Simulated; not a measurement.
```
Al O
1.0
     3.00115    0.00000    0.00000
     0.00000   -4.96622    0.00000
     0.00000    0.00000   -7.29577
Al O
4 6
Direct
  0.41839 0.50000 0.80924
  0.91839 0.00000 0.80924
  0.58161 0.50000 0.19076
  0.08161 0.00000 0.19076
  0.92527 0.66667 0.71588
  0.42527 0.16667 0.71588
  0.50000 0.83333 0.00000
  0.00000 0.33333 0.00000
  0.07473 0.66667 0.28412
  0.57473 0.16667 0.28412
```

Space group C2; a structure from a database of computed crystals, not necessarily the ambient phase; changed on purpose from its base cell (mode 1 frozen in at -0.234 Å, normal strain along x +0.0467); not relaxed (largest force 0.7 eV/Å); computed pressure about −8 GPa in this cell.

Level of theory: DFT PBE+D3(BJ), scalar-relativistic, plane waves, PAW.

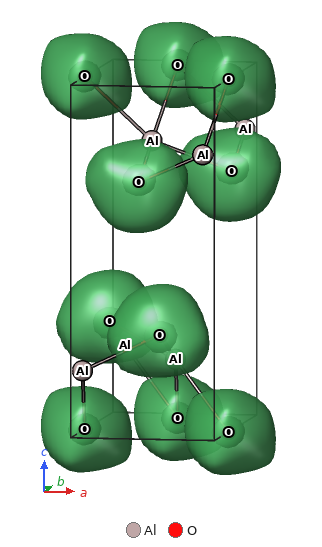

Al$_{2}$O$_{3}$. Isosurface of the electron localisation function at 0.65 (green), seen slightly off an axis. Core shells and regions of very low density are left out. Sticks mark near contacts.

Core electrons are frozen (PAW), and the valence fields are smoothed inside the atomic spheres.

What do the ELF domains correspond to?

The surface consists of six regions on O in which the atom's valence shell and bonds are merged, counted in one cell of 10 atoms. Regions shared between cells count once.

Values along some short contacts:
Al–O (1.79 Å): the ELF peaks at about 0.85 in the valence shell of O, 0.7 Å from its nucleus, and is about 0.80 at the midpoint. Al–O (1.86 Å): the ELF peaks at about 0.85 in the valence shell of O, 0.7 Å from its nucleus, and is about 0.80 at the midpoint.

Does the calculation make it a metal, or give it a gap?

It is gapped, with a Kohn–Sham gap of 3.9 eV at the computed k-points, an upper bound to the gap of this method.

Timing: the PBE+D3(BJ) single point behind this (5 atoms in its input) took 13 s of wall time on one thread of Arm Neoverse V2. The command was `dft run input.yaml --threads 1 --pin off --max-ram 2048MiB --backend cpu --events-out ev --progress --plain --runs-dir out`. The host was shared, and the program was a development build.
